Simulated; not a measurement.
**Geometry relaxation, with input and output: Ta**

System: Ta (Fm-3m, 1 atom in the cell).
Method: DFT, LDA, plane waves, PAW, no spin polarisation.

The structure derives from an entry of the Crystallography Open Database. Figures and captions count atoms from 1; the log counts them from 0 in places.

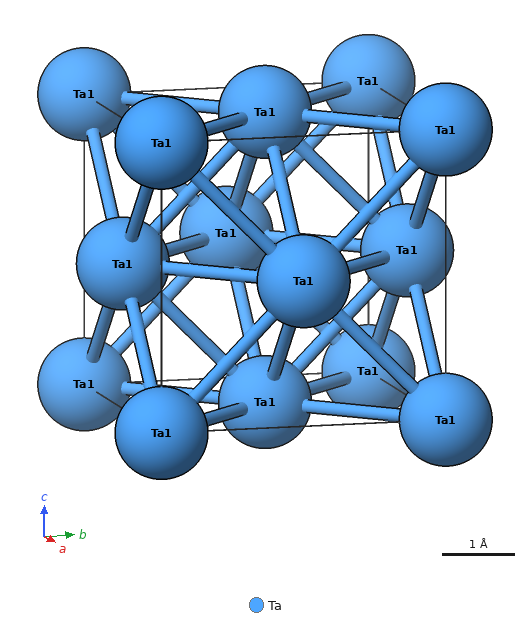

Fig. 1: The structure as given in the input (ball-and-stick view of the cell 4 times as large as that of the calculation, set on its symmetry axes, seen at an oblique angle; atoms are numbered from 1 in the order of the input). Near neighbours in the crystal (not all of them lie inside the picture): Ta has 12 Ta at 2.92 Å.

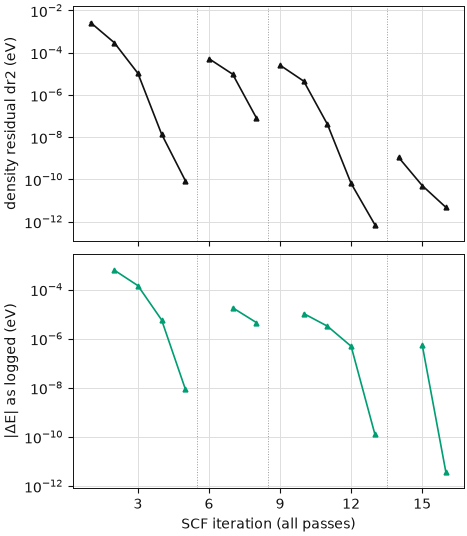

Fig. 2: Convergence of the self-consistent field: density residual dr2 and size of the energy change against the SCF iteration. The dotted lines part the SCF passes of the relaxation: geometry steps, rejected trials and re-solves on a re-selected basis. The passes take 5, 3, 5 and 3 iterations.

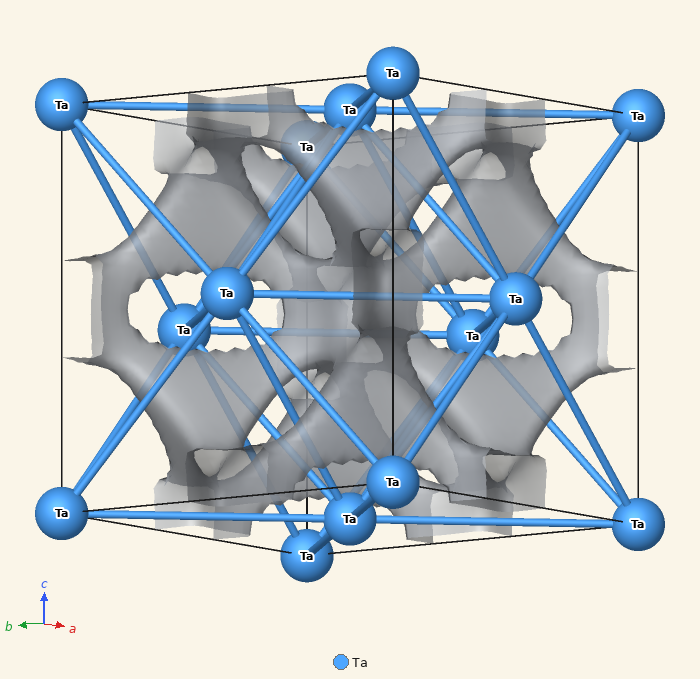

Fig. 3: Isosurface of the ELF at 0.4 (grey), seen at an oblique angle. Core shells and regions of very low density are left out. Sticks mark near contacts. The outline is the cell set on symmetry axes. Profiles from the grid: Ta–Ta (2.93 Å): the ELF is about 0.30 at the midpoint; no localised pair between them. In a PAW calculation such maps are meaningful between the atoms, not at the nuclei.

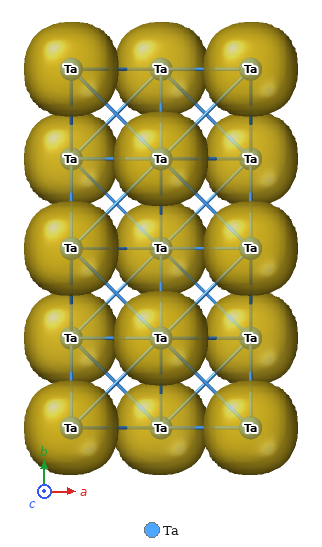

Fig. 4: Isosurface of the valence electron density at 0.4 e/Å³ (yellow), seen along the c axis. Sticks mark near contacts. The outline is the cell set on symmetry axes. At this value the density breaks into separate islands; it holds about 75 % of the electrons treated as valence (semicore included). It is pinched off along the Ta–Ta (2.93 Å) contacts. On the grid the lowest density along these lines, outside the cores, is 0.29 e/Å³ (Ta–Ta, 2.93 Å).

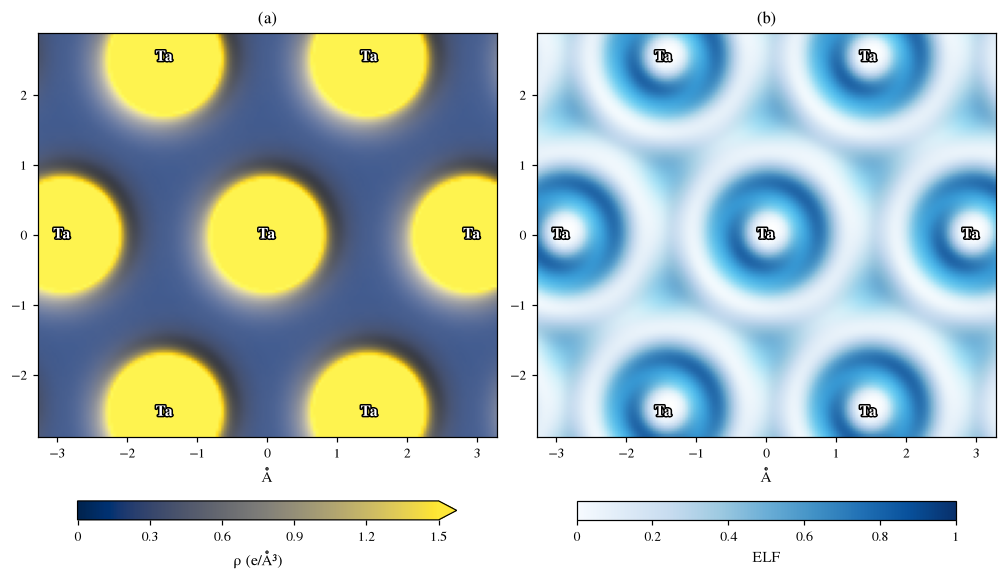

Fig. 5: (a) valence electron density; (b) electron localisation function on the (111) plane of the conventional cell. Atoms in the plane: Ta. Ta–Ta (2.93 Å): ρ at the midpoint is about 0.29 e/Å³; the ELF is about 0.30 at the midpoint (no localised pair between them). Away from the nuclei the density in this plane falls to 0.26 e/Å³ at its lowest. The strong features right at Ta lie inside the PAW spheres (semicore, d or f shells) and say nothing about bonding.

These pictures come from the run below.

Input file:
```yaml
crystal:
  lattice:
    - [0.0, 2.0669266894, 2.0669266894]
    - [2.0669266894, 0.0, 2.0669266894]
    - [2.0669266894, 2.0669266894, 0.0]
  atoms:
    - { symbol: Ta, position: [0.0, 0.0, 0.0] }
kpoints:
  mp_grid: { grid: [13, 13, 13] }
scf:
  occupations: { method: fermi_dirac, width: 0.05 }
  n_extra_bands: 4
  mixing: { algorithm: broyden, beta: 0.9 }
hamiltonian:
  xc: lda
  pseudopotentials: { kind: paw }
output:
  forces: true
  stress: true
  efg: { contact_densities: true }
  write_density: true
  write_potential: true
  elf: true
  volumetric_format: npy
relax:
  f_tol: 0.005
  max_steps: 80
  cell: {}
```

Launch command:
```bash
dft run input.yaml --threads 1 --pin off --max-ram 2048MiB --backend cpu --events-out ev --progress --plain --runs-dir out
```

Output:
```
scf.n_extra_bands = 4 over 7 filled bands (N_el = 13.0): the run solves 11 bands
Ta: output.efg is read without spin–orbit coupling, which moves field gradients at and beside such atoms by some per cent and up to a factor of two; PAW files take it under magnetization.noncollinear and magnetization.spin_orbit
Engine: dft, aarch64-unknown-linux-gnu
Pseudopotentials: kind: paw
Pseudopotential: Ta, paw, valence charge 13, recommended cutoff 420 eV (normal), Ta.paw
Functional definition: SPW92
  exchange = slater_x
  correlation = pw_c
Crystal: 1 atoms, lattice volume = 17.661 Å³
Basis set: ecut = 420 eV, 331 PW (Γ)
Bands: 11, of which v1, the nominal top of the filled ones, is band 7 counted from 1 (6 counted from 0)
Symmetry: 48 space group operations
Space group: Fm-3m (ITA 225), of the structure as read, at distance tolerance 2.6e-5 Å
k-points: 84 of 2197
Non-local potential: Ta, projectors of the file, l = 0: 3, l = 1: 2, l = 2: 2, l = 3: 1
PAW form: soft (Blöchl's): semilocal exchange-correlation on the pseudo side does not see the compensation charge
PAW frozen core: Ta, regenerated for the run's functional, and the local potential with it (the file was generated under x = pbe(κ = 0.804, μ = 0.2195149727645171), c = pbe(β = 0.06672455060314922))
PAW one-centre angular grid: Ta, 590 points (default); XC on 64 Gauss nodes
Initial density: superposition of atomic densities (neutral atoms: chi_scale 0, normalization atom), corrected by the library's trained network
Initial wavefunctions: pseudopotential atomic-orbital guess
Functional: x = slater, c = lda
SCF iter   1: F=—  HF=-9682.330407 eV  |F-HF|=—  |Δ(HF+E_count)|=         —  Δρ=4.48e-3  dr2=2.67e-3  ethr=1.77e-3  ⟨swp⟩=6.1  Hψ=5407  notcnv=0
preconditioner: auto → none  [metal: Δε(μ)=0.026 eV  Ē_g=8.272 eV  σ=0.050 eV  W_gap=0.13  n_scr=0 (ndim 8)  ℏωp=19.8 eV  f_vac=0.000  D(μ)=1.11/eV (n_scr^D=14)]
SCF iter   2: F=—  HF=-9682.329788 eV  |F-HF|=—  |Δ(HF+E_count)|=   6.19e-4  Δρ=1.30e-3  dr2=2.99e-4  ethr=2.06e-5  ⟨swp⟩=2.4  Hψ=1982  notcnv=0  κ⁻¹=1.0e0(r=1)
SCF iter   3: F=—  HF=-9682.329644 eV  |F-HF|=—  |Δ(HF+E_count)|=   1.44e-4  Δρ=2.70e-4  dr2=1.05e-5  ethr=2.30e-6  ⟨swp⟩=2.0  Hψ=1351  notcnv=0  κ⁻¹=2.4e-2(r=2)
SCF iter   4: F=—  HF=-9682.329638 eV  |F-HF|=—  |Δ(HF+E_count)|=   5.79e-6  Δρ=1.83e-5  dr2=1.39e-8  ethr=7.69e-10  ⟨swp⟩=6.7  Hψ=5302  notcnv=0  κ⁻¹=3.4e-4(r=3)
SCF iter   5: F=-9682.329638 eV  HF=-9682.329638 eV  |F-HF|=5.09e-11  |Δ(HF+E_count)|=   8.89e-9  Δρ=1.22e-6  dr2=8.82e-11  ethr=1.07e-10  ⟨swp⟩=5.2  Hψ=4175  notcnv=0
SCF 1 converged in 5 iterations: F = -9682.329638 eV  dr2 = 8.82e-11
  greatest PAW one-centre occupation: 1.000 electrons in one spin orbital (limit 2), on the Ta atom at site 0 (counted from 0), in its partial waves of l = 0
relax step   1: F+E_penalty+E_count = -9682.32963778 eV  Δ(F+E_penalty+E_count) = +0.000e0 eV  max|allowed force component| = 0.000e0 eV/Å  Δτ_max = 0.0000 Å  P = +1.100 GPa  Ω = 17.661 Å³  (5 SCF iters, dr2 threshold 1.00e-7 eV, accepted)
Crystal: 1 atoms, lattice volume = 18.033 Å³
Basis set: ecut = 420 eV, 339 PW (Γ)
Initial density: handed on by an earlier stage of this run
Initial wavefunctions: those handed on with the density
iter 1 solved again at ethr=8.58e-7 eV; its pass at ethr=3.10e-3 eV (dr2=1.12e-4 eV) is discarded
SCF iter   1: F=—  HF=-9682.326953 eV  |F-HF|=—  |Δ(HF+E_count)|=         —  Δρ=6.22e-4  dr2=5.18e-5  ethr=8.58e-7  ⟨swp⟩=2.6  Hψ=6676  notcnv=0
preconditioner: auto → none  [metal: Δε(μ)=0.074 eV  Ē_g=8.114 eV  σ=0.050 eV  W_gap=0.35  n_scr=0 (ndim 8)  ℏωp=19.6 eV  f_vac=0.000  D(μ)=1.09/eV (n_scr^D=14)]
SCF iter   2: F=—  HF=-9682.326971 eV  |F-HF|=—  |Δ(HF+E_count)|=   1.81e-5  Δρ=2.14e-4  dr2=9.56e-6  ethr=3.99e-7  ⟨swp⟩=2.1  Hψ=1358  notcnv=0  κ⁻¹=1.0e0(r=1)
SCF iter   3: F=-9682.326966 eV  HF=-9682.326966 eV  |F-HF|=5.29e-10  |Δ(HF+E_count)|=   4.53e-6  Δρ=2.43e-5  dr2=8.19e-8  ethr=7.69e-10  ⟨swp⟩=6.8  Hψ=5302  notcnv=0
SCF 2 converged in 3 iterations: F = -9682.326966 eV  dr2 = 8.19e-8
relax step   2: F+E_penalty+E_count = -9682.32696645 eV  Δ(F+E_penalty+E_count) = +2.671e-3 eV  max|allowed force component| = 0.000e0 eV/Å  Δτ_max = 0.0000 Å  P = -3.239 GPa  Ω = 18.033 Å³  energy of the carried Pulay correction = -1.022e-4 eV  (3 SCF iters, dr2 threshold 1.00e-7 eV, rejected (line search))
Crystal: 1 atoms, lattice volume = 17.753 Å³
iter 1 solved again at ethr=4.22e-7 eV; its pass at ethr=3.10e-3 eV (dr2=5.49e-5 eV) is discarded
SCF iter   1: F=—  HF=-9682.329915 eV  |F-HF|=—  |Δ(HF+E_count)|=         —  Δρ=4.43e-4  dr2=2.55e-5  ethr=4.22e-7  ⟨swp⟩=2.5  Hψ=6683  notcnv=0
preconditioner: auto → none  [metal: Δε(μ)=0.039 eV  Ē_g=8.238 eV  σ=0.050 eV  W_gap=0.19  n_scr=0 (ndim 8)  ℏωp=19.7 eV  f_vac=0.000  D(μ)=1.11/eV (n_scr^D=14)]
SCF iter   2: F=—  HF=-9682.329925 eV  |F-HF|=—  |Δ(HF+E_count)|=   1.05e-5  Δρ=1.49e-4  dr2=4.48e-6  ethr=1.96e-7  ⟨swp⟩=2.1  Hψ=1363  notcnv=0  κ⁻¹=1.0e0(r=1)
SCF iter   3: F=—  HF=-9682.329922 eV  |F-HF|=—  |Δ(HF+E_count)|=   3.22e-6  Δρ=1.72e-5  dr2=4.05e-8  ethr=3.44e-8  ⟨swp⟩=2.0  Hψ=1342  notcnv=0  κ⁻¹=1.4e-2(r=2)
SCF iter   4: F=—  HF=-9682.329923 eV  |F-HF|=—  |Δ(HF+E_count)|=   4.90e-7  Δρ=8.61e-7  dr2=6.44e-11  ethr=3.11e-10  ⟨swp⟩=2.0  Hψ=1320  notcnv=0  κ⁻¹=6.9e-5(r=3)
SCF iter   5: F=-9682.329923 eV  HF=-9682.329923 eV  |F-HF|=1.82e-12  |Δ(HF+E_count)|=  1.31e-10  Δρ=1.01e-7  dr2=7.28e-13  ethr=1.00e-12  ⟨swp⟩=5.8  Hψ=3486  notcnv=0
SCF 3 converged in 5 iterations: F = -9682.329923 eV  dr2 = 7.28e-13
relax step   3: F+E_penalty+E_count = -9682.32992268 eV  Δ(F+E_penalty+E_count) = -2.849e-4 eV  max|allowed force component| = 0.000e0 eV/Å  Δτ_max = 0.0000 Å  P = -0.024 GPa  Ω = 17.753 Å³  energy of the carried Pulay correction = -2.572e-5 eV  (5 SCF iters, accepted)
Initial wavefunctions: pseudopotential atomic-orbital guess (no wavefunctions were taken with the density)
iter 1 solved again at ethr=6.41e-8 eV; its pass at ethr=3.10e-3 eV (dr2=8.33e-6 eV) is discarded
SCF iter   1: F=—  HF=-9682.329954 eV  |F-HF|=—  |Δ(HF+E_count)|=         —  Δρ=7.93e-6  dr2=1.12e-9  ethr=6.41e-8  ⟨swp⟩=3.1  Hψ=7847  notcnv=0
eigensolver tolerance schedule: the retry pair's looser diagonalisation over-reported the residual by 7439.09 of it (diagonalisation noise at 0.18 of the residual, at the tolerance the schedule requests for it); recorded, not acted on — ethr = c·dr2/N_el stays at c = 1.0e-1
preconditioner: auto → none  [metal: Δε(μ)=0.039 eV  Ē_g=8.240 eV  σ=0.050 eV  W_gap=0.19  n_scr=0 (ndim 8)  ℏωp=19.7 eV  f_vac=0.000  D(μ)=1.11/eV (n_scr^D=14)]
SCF iter   2: F=—  HF=-9682.329954 eV  |F-HF|=—  |Δ(HF+E_count)|=   5.61e-7  Δρ=8.80e-7  dr2=5.14e-11  ethr=8.62e-12  ⟨swp⟩=2.5  Hψ=1549  notcnv=0  κ⁻¹=1.0e0(r=1)
SCF iter   3: F=-9682.329954 eV  HF=-9682.329954 eV  |F-HF|=0.00e0  |Δ(HF+E_count)|=  3.64e-12  Δρ=1.86e-7  dr2=4.78e-12  ethr=1.00e-12  ⟨swp⟩=6.8  Hψ=4296  notcnv=0
SCF 4 converged in 3 iterations: F = -9682.329954 eV  dr2 = 4.78e-12
relax step   4: F+E_penalty+E_count = -9682.32995429 eV  Δ(F+E_penalty+E_count) = -3.161e-5 eV  max|allowed force component| = 0.000e0 eV/Å  Δτ_max = 0.0000 Å  P = -0.021 GPa  Ω = 17.753 Å³  stress off target by 2.14e-2 GPa  SCF on the basis re-selected at this cell (its energy is not comparable with the rows above)  (3 SCF iters)
basis re-selected at this cell: Δ(F+E_penalty+E_count) = -3.161e-5 eV, ΔP = +0.002 GPa vs the last step (what re-selecting the basis moved, of the pressure what is left beyond the Pulay correction that the steps carried, after the strain that the cell walked since its last selection, with what the two solves' SCF thresholds leave and, on support functions, any second-order correction that the steps lacked; it is no measure of the basis error at this ecutwfc). This SCF's stress stands 2.14e-2 GPa from its target on what of the cell is left free (relax.cell.stress_tol is 5.00e-2 GPa) and its largest allowed force component is 0.00e0 eV/Å (relax.f_tol is 5.00e-3 eV/Å): within both
SCF converged after 3 iterations
Stability not checked: this state was not tested for a lower state beside it, because the mixer in use, unlike msr1, does not test its closes by its own steps (another_mixer; see scf.mixing.algorithm and scf.lower_state_search)
Free energy (F): -9682.329954 eV
Harris-Foulkes:  -9682.329954 eV  (|F-HF|=0.00e0)
Internal energy: -9682.320744 eV  (E = F + TS)
E sigma→0 (E₀):  -9682.325349 eV
Entropy (-TS):   -0.009211 eV (-9.211 meV/atom)
Fermi energy:    18.956968 eV
--- Per-component energies (eV) ---
  E_band       = -103.364962
  E_kinetic    = 367.039989
  E_local      = -545.502303  (includes V_loc(G=0)·N_el)
  E_nonlocal   = 20.565009
  E_hartree    = 188.419257
  E_xc         = -217.043244
  E_vxc        = -204.334221  (∫ρ·V_xc dr)
  E_paw        = -8148.894850  (= ΣΔE_a)
  E_vpaw       = -117.972040  (= ΣTr[D̂ρ^β])
  E_aug_tail   = 0.000148  (compensation charges beyond the density's cutoff)
  E_ewald      = -1347.163651
  E_core_change = 0.258903  (= ΣΔE_core)
  E_smearing   = -0.009211  (= −TS)
  E_closure    = 0.000000  (closes the sum)
  Σ components = -9682.329954   (vs F -9682.329954, Δ=0.00e0)
--- Forces (eV/Å), atoms counted from 1 ---
  atom   1  Ta    -0.00000000    -0.00000000    -0.00000000
  max |Σ_I F_I| component: 1.23e-32 eV/Å
--- Stress (GPa, compression-positive) ---
       -0.021416       0.000000      -0.000000
        0.000000      -0.021416      -0.000000
       -0.000000       0.000000      -0.021416
  P = ⅓ Tr σ = -0.0214 GPa (-0.214 kbar)
--- PAW observables at the nuclei: V_zz in 10²¹ V/m², potentials from the cell's mean, atoms counted from 1 ---
  atom   1  Ta V_zz =    -0.000000   η = 0.0000   by run symmetry: forbidden
            electrostatic potential = -14502.285498 V   contact ρ = 8123792.434979 e/Å³
--- Band table (eV; the first three rows and the last of 84) ---
  k-point 0: bands = ["-48.4388", "-14.3649", "-14.3649", "-14.3649", "10.6746", "19.3616", "19.3616", "19.3616", "22.5557", "22.5557", "31.3848"]
  k-point 1: bands = ["-48.4323", "-14.4413", "-14.3745", "-14.3745", "10.9275", "19.1499", "19.4811", "19.4811", "22.4375", "22.4375", "31.8995"]
  k-point 2: bands = ["-48.4142", "-14.6490", "-14.4007", "-14.4007", "11.6323", "18.6739", "19.7385", "19.7385", "22.2573", "22.2573", "32.8623"]
  k-point 83: bands = ["-48.2874", "-15.2263", "-15.1228", "-14.8105", "16.0394", "17.4575", "17.9977", "21.1856", "25.6230", "28.5469", "30.4216"]
--- Relaxed structure (3 steps of the walk, 2 accepted, 1 SCFs on fresh bases) ---
  F+E_penalty+E_count = -9682.32995429 eV   max|allowed force component| = 0.000e0 eV/Å   (the final SCF, on the basis selected at the relaxed cell)
  cell:  # Å, volume = 17.7535 Å³
    - [2.86614676850377e-35, 2.070543849038858, 2.070543849038858]
    - [2.070543849038858, 4.139989776727667e-35, 2.070543849038858]
    - [2.070543849038858, 2.070543849038858, 0.0]
  atoms:
    - { symbol: Ta, position: [0.0, 0.0, 0.0] }
```

File v_z.tsv:
```
# z_ang	v_es[eV]	v_tot[eV]
# format = dft-planar-average/11
# xc	lda
# density_cutoff_ev	1680
# datasets	Ta=:simpson_from_first_knot:soft:shift=-2157381
# lattice	0.000000000	2.070543849	2.070543849
# lattice	2.070543849	0.000000000	2.070543849
# lattice	2.070543849	2.070543849	0.000000000
# sites	1
# site	73	0.000000000	0.000000000	0.000000000
0.000000	-1.668617e0	-1.744138e1
0.146410	-1.079605e0	-1.673055e1
0.292819	5.954791e-1	-1.468744e1
0.439229	3.097193e0	-1.158204e1
0.585638	6.059283e0	-7.832611e0
0.732048	9.103330e0	-3.915116e0
0.878457	1.193682e1	-2.417260e-1
1.024867	1.437738e1	2.900574e0
1.171276	1.628257e1	5.308882e0
1.317686	1.747963e1	6.797594e0
1.464096	1.787294e1	7.284872e0
1.610505	1.747963e1	6.797594e0
1.756915	1.628257e1	5.308882e0
1.903324	1.437738e1	2.900574e0
2.049734	1.193682e1	-2.417260e-1
2.196143	9.103330e0	-3.915116e0
2.342553	6.059283e0	-7.832611e0
2.488963	3.097193e0	-1.158204e1
2.635372	5.954791e-1	-1.468744e1
2.781782	-1.079605e0	-1.673055e1
```

Trajectory as extended XYZ (Å, eV, eV/Å), 4 frames, from step=1 to step=4:
```
1
Lattice="0.0000 2.0669 2.0669 2.0669 0.0000 2.0669 2.0669 2.0669 0.0000" Properties=species:S:1:pos:R:3:forces:R:3 step=1 energy=-9682.32964 pressure_GPa=1.10
Ta    0.0000    0.0000    0.0000    0.0000   0.0000   0.0000
1
Lattice="0.0000 2.0813 2.0813 2.0813 0.0000 2.0813 2.0813 2.0813 0.0000" Properties=species:S:1:pos:R:3:forces:R:3 step=2 energy=-9682.32697 pressure_GPa=-3.24 accepted=F
Ta    0.0000    0.0000    0.0000    0.0000   0.0000   0.0000
1
Lattice="0.0000 2.0705 2.0705 2.0705 0.0000 2.0705 2.0705 2.0705 0.0000" Properties=species:S:1:pos:R:3:forces:R:3 step=3 energy=-9682.32992 pressure_GPa=-0.02
Ta    0.0000    0.0000    0.0000    0.0000   0.0000   0.0000
1
Lattice="0.0000 2.0705 2.0705 2.0705 0.0000 2.0705 2.0705 2.0705 0.0000" Properties=species:S:1:pos:R:3:forces:R:3 step=4 energy=-9682.32995 pressure_GPa=-0.02
Ta    0.0000    0.0000    0.0000    0.0000   0.0000   0.0000
```

Key numbers:

| quantity | value |
| --- | --- |
| outcome | converged |
| space group (tolerance 0.01 Å) | Fm-3m (225) |
| electrons treated | 13 |
| free energy | −9682.3300 eV |
| Fermi energy | 18.957 eV |
| pressure | −0.02 GPa |
| final volume | 17.75 Å³ |
| largest force (length of the vector) at the end | under 0.001 eV/Å |
| final cell | a = 2.928 Å, b = 2.928 Å, c = 2.928 Å, α = 60.00°, β = 60.00°, γ = 60.00° |
| hardware | 1 thread of Arm Neoverse V1, 24 GiB of memory available, shared host |
| wall time | 5.3 s |
| peak memory | 0.33 GiB |

Settings noted for this run: scf.n_extra_bands = 4, scf.mixing.algorithm = "broyden", scf.mixing.beta = 0.9. The program warns: the field gradients leave out spin–orbit coupling. Spin–orbit coupling is left out, which matters for Ta.
